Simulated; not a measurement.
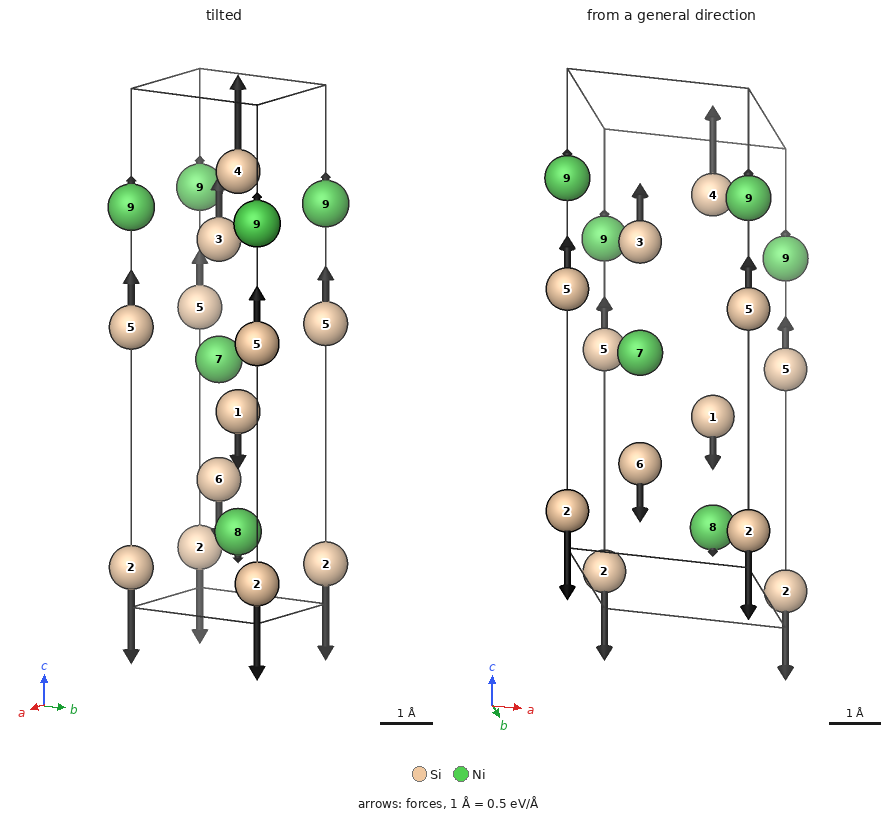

A spheres-only rendering, viewed slightly off an axis and from a general direction. Atoms at the boundary of the simulation cell (the box) are drawn once for each face, edge or corner they touch. The arrows are the computed forces on the atoms.

System: Si₂Ni. Theory: DFT PBEsol, scalar-relativistic, plane waves, PAW. Numerical settings: a kinetic-energy cutoff of 420 eV, 14×14×5 k-mesh, Gaussian smearing of 0.15 eV, no spin polarisation (a spin-restricted run, not always the ground state).

### Are the atoms in equilibrium?

No. The atoms still feel forces of up to about 0.74 eV/Å, far above a usual threshold of 0.01 to 0.03 eV/Å.

### Which atom is furthest from force balance?

Si2 and Si4, about 0.74 eV/Å.

The initial geometry was a structure as deposited in the Crystallography Open Database. The crystal was then opened or pressed together across a cut. It was the input of a calculation with the program.

Time and hardware: a run of the PBEsol single point behind this (9 atoms in its input) needed 20 s (wall time) on 2 threads of Intel Xeon Platinum 8259CL (Skylake/Cascade Lake), with a peak memory of 0.76 GiB. The host was shared with other jobs. The program was a development build.
